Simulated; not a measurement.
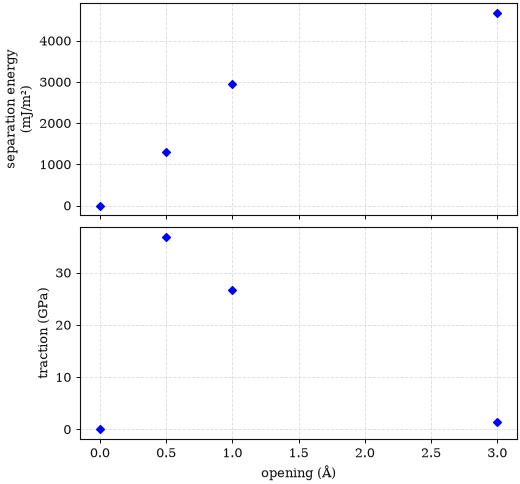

Figure. Separation energy and traction against opening for Si₂W, space group P6_222 (No. 180).

The separation energy rises from 0.0 mJ/m² at opening 0.0 Å to 4673.3 mJ/m² at 3.0 Å. The traction goes from −0.01 GPa at opening 0.0 Å to 1.46 GPa at 3.0 Å, not monotonically, with a high of 36.89 GPa at 0.5 Å.

Calculation: rigid opening of a crystal across a plane by lengthening cell vector c along the normal, one cut a cell, unrelaxed, by plane-wave density functional theory with PAW datasets, free energies less that of the undisturbed cell; scalar-relativistic. Level: r2SCAN, no spin polarisation.

| setting | value |
| --- | --- |
| wave cutoff | 500 eV |
| k mesh | 8×8×3 |
| occupations | Gaussian |
| smearing width | 0.03 eV |
| k shift | (0, 0, 0) (mesh steps) |
| start | relaxed |
| height of the cut | 0 (fraction of cell vector c) |

Starting cell:
```
CELL_PARAMETERS angstrom
-4.57969 0.00000 0.00000
-2.28984 -3.96613 0.00000
0.00000 0.00000 13.21831
ATOMIC_POSITIONS crystal
Si 0.83640 0.32719 0.08335
Si 0.83640 0.32719 0.58335
Si 0.67281 0.16360 0.25002
Si 0.67281 0.16360 0.75002
Si 0.16360 0.16360 0.91668
Si 0.16360 0.16360 0.41668
Si 0.16360 0.67281 0.08335
Si 0.16360 0.67281 0.58335
Si 0.32719 0.83640 0.25002
Si 0.32719 0.83640 0.75002
Si 0.83640 0.83640 0.91668
Si 0.83640 0.83640 0.41668
W 0.50000 0.50000 0.91668
W 0.50000 0.50000 0.41668
W 0.00000 0.50000 0.25002
W 0.00000 0.50000 0.75002
W 0.50000 0.00000 0.08335
W 0.50000 0.00000 0.58335
```

Keep in mind: narrow smearing for a metal; odd k mesh can miss points on the zone edge.

Time and hardware: 4 of the runs behind this (r2SCAN single point; inputs of 18 atoms) needed 35 s to 2 min of wall time each, on 2 threads of Arm Neoverse V2. Launch command: `dft run input.yaml --threads 2 --pin off --max-ram 5120MiB --backend cpu --events-out ev --progress --plain --runs-dir out`. The hosts were shared, and the program was a development build.
